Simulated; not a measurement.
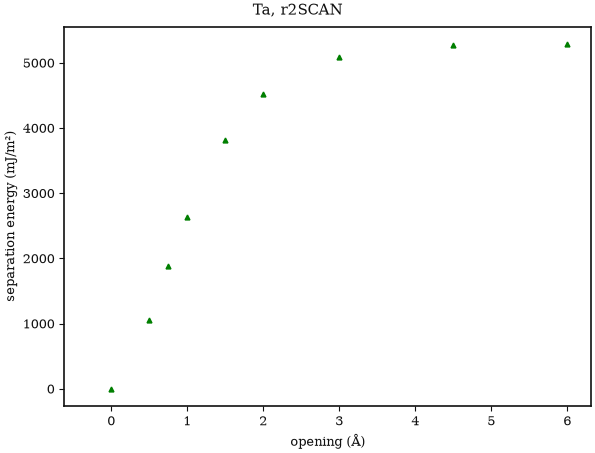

Plotted: separation energy against opening for Ta, space group Fm-3m (No. 225).

Structure:
```yaml
crystal:
  lattice:
    - [2.11000, -2.11000, 0.00000]
    - [2.11000, 0.00000, -2.11000]
    - [8.44000, 8.44000, 8.44000]
  atoms:
    - { symbol: Ta, position: [0.66667, 0.66667, 0.08332] }
    - { symbol: Ta, position: [0.00000, 0.00000, 0.91665] }
    - { symbol: Ta, position: [0.33333, 0.33333, 0.24998] }
    - { symbol: Ta, position: [0.66667, 0.66667, 0.58332] }
    - { symbol: Ta, position: [0.00000, 0.00000, 0.41665] }
    - { symbol: Ta, position: [0.33333, 0.33333, 0.74998] }
```

Computed with an electronic-structure code: rigid opening of a crystal across a plane by lengthening cell vector c along the normal, one cut a cell, unrelaxed, by plane-wave density functional theory with PAW datasets, free energies less that of the undisturbed cell; scalar-relativistic. Level: r2SCAN, no spin polarisation.

- wave cutoff: 500 eV
- k mesh: 18×18×4
- occupations: Gaussian
- smearing width: 0.15 eV
- k shift: (0, 0, 0) (mesh steps)
- start: as given
- height of the cut: 0 (fraction of cell vector c)

The points at opening −0.30 Å, −0.15 Å and 0.25 Å are left out of the plot. What values does the calculation give there?

```json
{"opening (Å)": "-0.30", "separation energy (mJ/m²)": "589.7"}
{"opening (Å)": "-0.15", "separation energy (mJ/m²)": "118.5"}
{"opening (Å)": "0.25", "separation energy (mJ/m²)": "343.7"}
```

Caveats: reference crystal is not relaxed.

Timing: 12 of the runs behind this (r2SCAN single point; inputs of 6 atoms) took 61 to 99 s of wall time each (median 77 s), on 2 threads of Intel Xeon at 2.5 GHz (Skylake/Cascade Lake). Launch command: `dft run input.yaml --threads 2 --pin off --max-ram 5120MiB --backend cpu --events-out ev --progress --plain --runs-dir out`. The hosts were shared, and the program was a development build.
